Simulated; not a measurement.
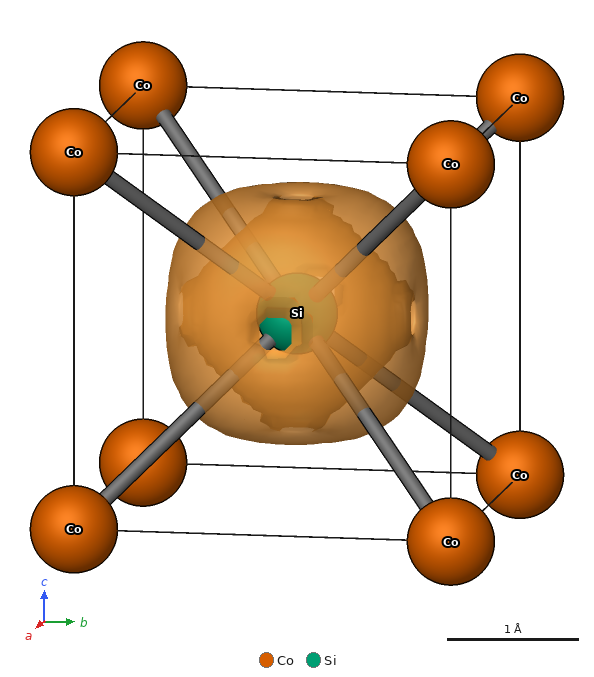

Figure. CoSi. Isosurface of the ELF at 0.6 (orange), seen slightly off an axis. Only the valence region is drawn (cores and ρ < 0.01 e/Å³ removed). Sticks mark near contacts.

Space group Pm-3m; a cell that goes back to a database of computed crystals (as listed there, or changed since), not necessarily the ambient phase; computed pressure about −24 GPa in this cell; computed without spin polarisation.

Level of theory: DFT, PBE, PAW with the program's default frozen-core files, scalar-relativistic.

In a PAW calculation such maps are meaningful between the atoms, not at the nuclei.

```yaml
crystal:
  lattice:
    - [2.93910, 0.00000, 0.00000]
    - [0.00000, 2.93910, 0.00000]
    - [0.00000, 0.00000, 2.93910]
  atoms:
    - { symbol: Co, position: [0.00000, 0.00000, 0.00000] }
    - { symbol: Si, position: [0.50000, 0.50000, 0.50000] }
```

Q: Describe the localisation domains.

A: At this value the surface marks out one region wrapped around Si (its valence shell), counted in one cell of 2 atoms. Regions shared between cells count once.

Values along some short contacts:
Co–Si (2.55 Å): the ELF peaks at about 0.70 in the valence shell of Si, 0.9 Å from its nucleus, and is about 0.45 at the midpoint.

Q: Does the calculation make it a metal, or give it a gap?

A: It is metallic or semimetallic at this level of theory: no gap opens.

The run behind this (2 atoms in its input) took 2.5 s of wall time on one thread of Arm Neoverse V2, with a peak memory of 0.32 GiB. The command was `dft run input.yaml --threads 1 --pin off --max-ram 3072MiB --backend cpu --events-out ev --progress --plain --runs-dir out`. The host was shared with other jobs. The program was a development build.
